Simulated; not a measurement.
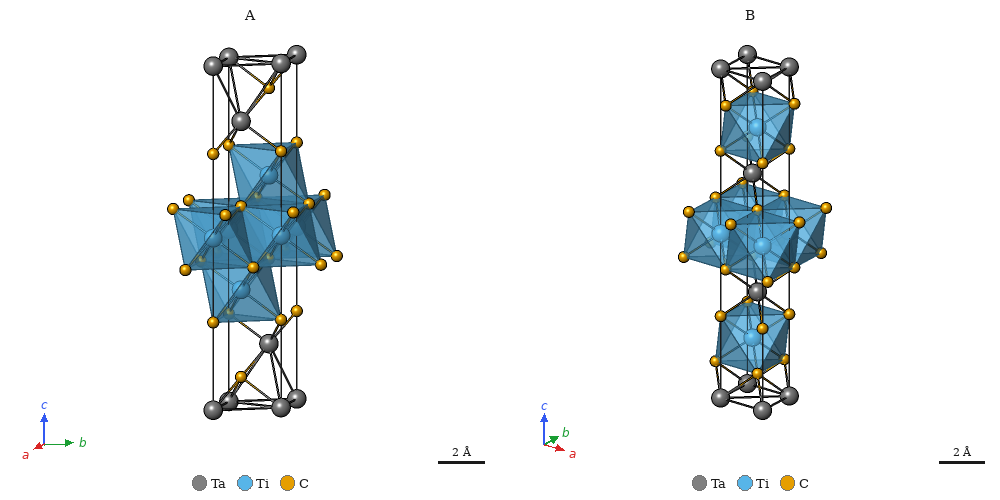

Two structures of TaTiC₂, each relaxed to rest (conventional cells in solid outline, small ones repeated, not to one scale). Method: DFT PBE, scalar-relativistic, plane waves, PAW, without spin polarisation.

Characterise the two forms.

A: 12 atoms a cell on a primitive hexagonal lattice, P-3m1. B: 12 atoms a cell on a rhombohedral (trigonal R) lattice, R-3m.

Which of the two does the method prefer?

B is lower, by 39 meV/atom at this level of theory (energies at zero smearing). Volumes: A 10.7, B 10.7 Å³/atom.

Time and hardware: of two timed runs behind this (PBE cell relaxation), the shorter took 1.7 min of wall time and the longer 2.1 min, on 1 to 2 threads of Arm Neoverse V2 or Intel Xeon Platinum 8175M (Skylake/Cascade Lake). Shared hosts; development build.
